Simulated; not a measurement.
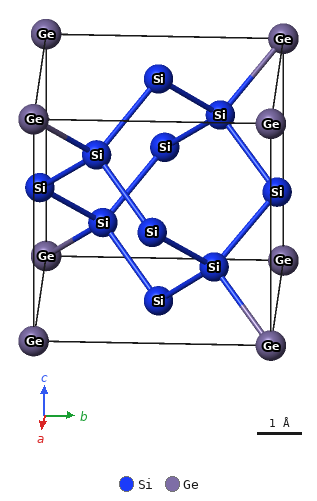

Normal modes of solid Si$_{7}$Ge, space group P-43m (No. 215), at the zone centre. A ball-and-stick model of the cell of the calculation, seen from a free direction.

Computed with an electronic-structure code, DFT r2SCAN, scalar-relativistic, plane waves, PAW. (plane-wave cutoff 500 eV; k-point mesh 6 × 6 × 6; occupations gaussian; smearing width 0.05 eV; no spin polarisation)

Frequencies are those without the non-analytic (LO–TO) term.

Q: List the optical modes.

A: The calculation's cell holds 8 atoms, so there are 21 optical modes, in 8 levels. The optical modes span 4T₂ + 2T₁ + A₁ + E. No level is unstable.

```
level  symmetry  frequency (cm⁻¹)                    activity
    1        T₂               129  infrared- and Raman-active
    2        T₁               158                      silent
    3        T₂               345  infrared- and Raman-active
    4        A₁               411                Raman-active
    5         E               415                Raman-active
    6        T₂               440  infrared- and Raman-active
    7        T₁               457                      silent
    8        T₂               507  infrared- and Raman-active
```

The modes drawn as arrows (one member of each degenerate set), 6 of the levels:

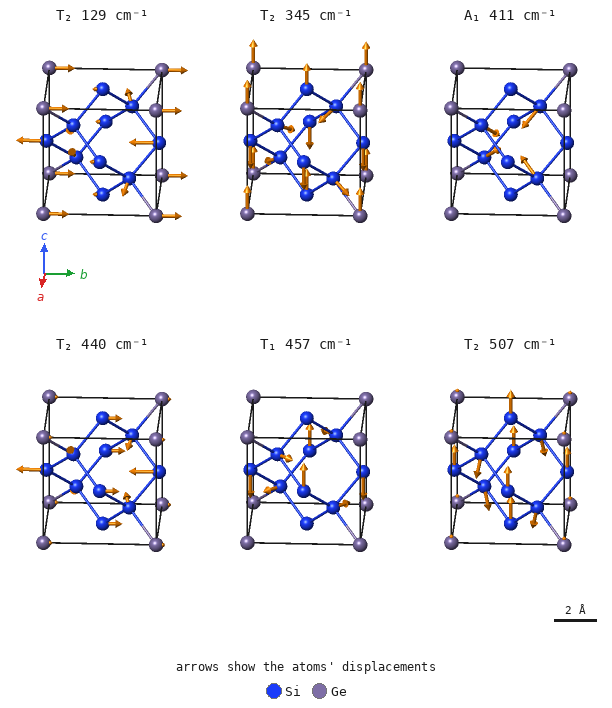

A run of the r2SCAN phonon calculation behind this took 59 s of wall time on 2 threads of virtual AMD Turin (Zen 5), with a peak memory of 1.2 GiB. Launch command: `dft run input.yaml --threads 2 --pin off --max-ram 5120MiB --backend cpu --events-out ev --progress --plain --runs-dir out`. The host was shared with other jobs. The program was a development build.
